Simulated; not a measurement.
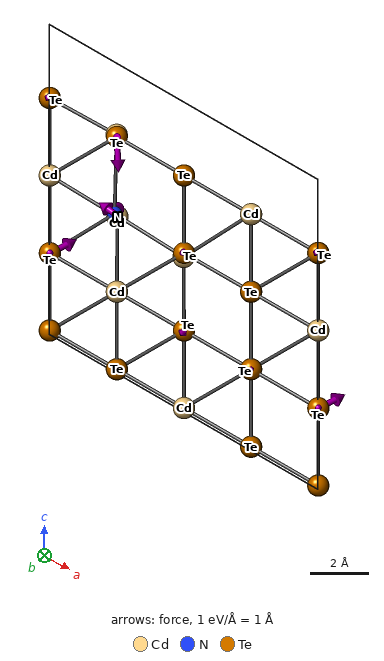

Starting geometry of a defect cell of composition Cd16Te15N with the computed forces as purple arrows. The picture is a ball-and-stick view of the cell of the calculation (origin shifted), seen along the b axis.

Case: N on a Te site (c), charge +0, atoms relaxed at the host's cell.

The calculation used DFT PBE, scalar-relativistic, plane waves, PAW.

Input
```yaml
crystal:
  lattice:
    - [-6.6192623122, -6.6192623122, 6.6192623122]
    - [6.6192623122, -6.6192623122, -6.6192623122]
    - [6.6192623122, 6.6192623122, 6.6192623122]
  atoms:
    - { symbol: Cd, position: [0.2491003886, 0.759225474, 0.005732767], spin: 0.2 }
    - { symbol: Cd, position: [0.0, 0.75, 0.25] }
    - { symbol: Cd, position: [0.5, 0.5, 0.0] }
    - { symbol: Cd, position: [0.25, 0.5, 0.25] }
    - { symbol: Cd, position: [0.0004788209, 0.4961383973, 0.4994761713], spin: 0.2 }
    - { symbol: Cd, position: [0.75, 0.75, 0.5] }
    - { symbol: Cd, position: [0.4985889059, 0.7380121056, 0.7365259158], spin: 0.2 }
    - { symbol: Cd, position: [0.0, 0.0, 0.0] }
    - { symbol: Cd, position: [0.75, 0.25, 0.0] }
    - { symbol: Cd, position: [0.5, 0.25, 0.25] }
    - { symbol: Cd, position: [0.25, 0.25, 0.5] }
    - { symbol: Cd, position: [0.0, 0.25, 0.75] }
    - { symbol: Cd, position: [0.75, 0.5, 0.75] }
    - { symbol: Cd, position: [0.75, 0.0, 0.25] }
    - { symbol: Cd, position: [0.5, 0.0, 0.5] }
    - { symbol: Cd, position: [0.2518605072, -0.0008129153, 0.7430143131], spin: 0.2 }
    - { symbol: "N", position: [0.2415395073, 0.7505823465, 0.7472087545], spin: 0.2 }
    - { symbol: Te, position: [0.0, 0.75, 0.0] }
    - { symbol: Te, position: [0.5, 0.5, 0.75] }
    - { symbol: Te, position: [0.25, 0.5, 0.0] }
    - { symbol: Te, position: [0.0, 0.5, 0.25] }
    - { symbol: Te, position: [0.75, 0.75, 0.25] }
    - { symbol: Te, position: [0.5, 0.75, 0.5] }
    - { symbol: Te, position: [0.0, 0.0, 0.75] }
    - { symbol: Te, position: [0.75, 0.25, 0.75] }
    - { symbol: Te, position: [0.5, 0.25, 0.0] }
    - { symbol: Te, position: [0.25, 0.25, 0.25] }
    - { symbol: Te, position: [0.0, 0.25, 0.5] }
    - { symbol: Te, position: [0.75, 0.5, 0.5] }
    - { symbol: Te, position: [0.75, 0.0, 0.0] }
    - { symbol: Te, position: [0.5, 0.0, 0.25] }
    - { symbol: Te, position: [0.25, 0.0, 0.5] }
  host:
    lattice:
      - [0.0, 3.3096311561, 3.3096311561]
      - [3.3096311561, 0.0, 3.3096311561]
      - [3.3096311561, 3.3096311561, 0.0]
    atoms:
      - { symbol: Cd, position: [0.0, 0.0, 0.0] }
      - { symbol: Te, position: [0.75, 0.75, 0.75] }
basis:
  ecutwfc: 420
  xc_grid: 2
kpoints:
  mp_grid: { grid: [2, 2, 2], shift: [0.5, 0.5, 0.5] }
hamiltonian:
  xc: pbe
scf:
  occupations: { method: gaussian, width: 0.01 }
output:
  forces: true
  stress: false
  eigenvalues: true
  populations: true
  charged_corrections:
    defect_position: [0.25, 0.75, 0.75]
    epsilon: [[12.6022, 0.0, 0.0], [0.0, 12.6022, 0.0], [0.0, 0.0, 12.6022]]
magnetization:
  spin_polarized: true
relax:
  adjacent_minimum: "off"
  f_tol: 0.025
  max_steps: 45
```

Launched with:
```bash
dft run input.yaml --threads 4 --pin off --max-ram 8192MiB --backend cpu --events-out ev --progress --plain --runs-dir out
```

### Is this structure relaxed? If not, where do the atoms go?

It isn't relaxed: the largest force vector, on Cd16, is 1.38 eV/Å. The final displacements follow the starting forces only in part (cosine between the two patterns 0.67). Over 7 geometry steps the energy falls by 2.006 eV per cell of the calculation. Largest force component: 1.1 eV/Å at the start, 0.0082 eV/Å at the end. Cd7 moves most: 0.57 Å roughly along [3 1 1]. Largest moves by element: Cd 0.57 Å, N 0.54 Å, Te 0.15 Å. The cell doesn't change. Among the contacts that change: Cd7–N17 3.039 → 4.137 Å, Cd1–N17 2.903 → 2.209 Å, Cd5–N17 2.843 → 2.209 Å, Cd16–N17 2.830 → 2.209 Å. Among the angles between lasting bonds that change: Te21–Cd5–Te28 110.5° → 97.0°, Cd7–Te19–Cd13 108.3° → 95.3°, Te18–Cd1–Te31 113.0° → 101.0°. Cost: 22 min on 4 threads of Intel(R) Xeon(R) Processor @ 2.70GHz, on a shared host, peak memory 7.1 GiB.
